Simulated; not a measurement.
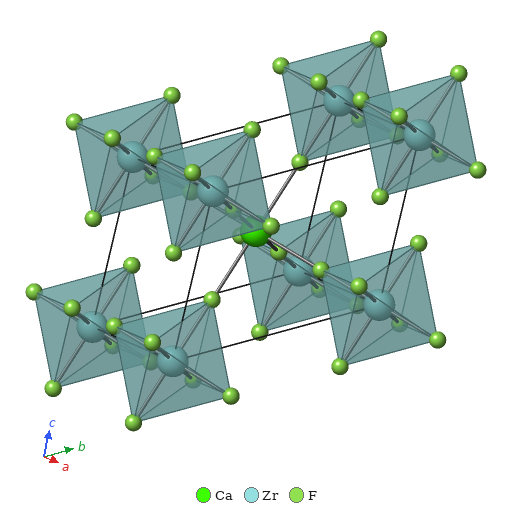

System: CaZrF₆, space group Fm-3m (No. 225). The picture shows the cell.

Structure:
```
CELL_PARAMETERS angstrom
0.00000 4.25550 4.25550
4.25550 0.00000 4.25550
4.25550 4.25550 0.00000
ATOMIC_POSITIONS crystal
Ca 0.50000 0.50000 0.50000
Zr 0.00000 0.00000 0.00000
F 0.76386 0.23614 0.23614
F 0.23614 0.76386 0.76386
F 0.23614 0.76386 0.23614
F 0.76386 0.23614 0.76386
F 0.23614 0.23614 0.76386
F 0.76386 0.76386 0.23614
```

Computed with an electronic-structure code: Born effective charges by linear response at the zone centre, in units of the proton charge, Cartesian axes of the given cell; DFT, PBEsol, plane waves, PAW. Level: PBEsol, no spin polarisation.

| setting | value |
| --- | --- |
| periodic directions | 3 |
| potentials | PAW |
| wave cutoff | 420 eV |
| k mesh | 4×4×4 |

Describe the result: the mean Born effective charge of each atom. The cases: Ca; Zr; F 1; F 2; F 3; F 4; F 5; F 6.

The largest in size is that of Zr, 4.49 e, and the charges add up to 0.00 e. F 1, F 2, F 3, F 4, F 5 and F 6 are equally anisotropic; for F 1: its diagonal components run from −2.35 to −0.61 e. The Born charge xx, in e, is 2.657 for Ca, 4.485 for Zr, −2.351 for F 1, −2.351 for F 2, −0.610 for F 3, −0.610 for F 4, −0.610 for F 5 and −0.610 for F 6. The Born charge zz, in e, is 2.657 for Ca, 4.485 for Zr, −0.610 for F 1, −0.610 for F 2, −0.610 for F 3, −0.610 for F 4, −2.351 for F 5 and −2.351 for F 6.

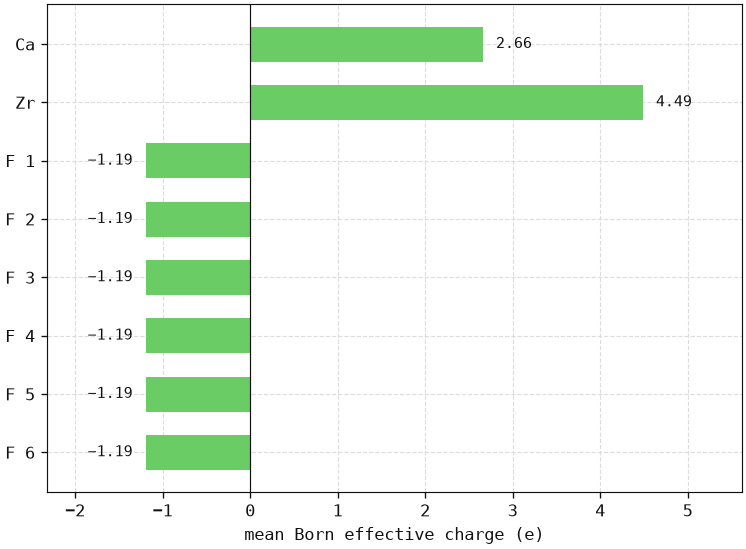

Timing: the PBEsol phonon run behind this took 20 s of wall time on 4 threads of Intel Xeon 6975P-C (Granite Rapids), with a peak memory of 1.1 GiB. Launch command: `dft run input.yaml --threads 4 --pin off --max-ram 7372MiB --backend cpu --events-out ev --progress --plain --runs-dir out`. The host was shared, and the program was a development build.
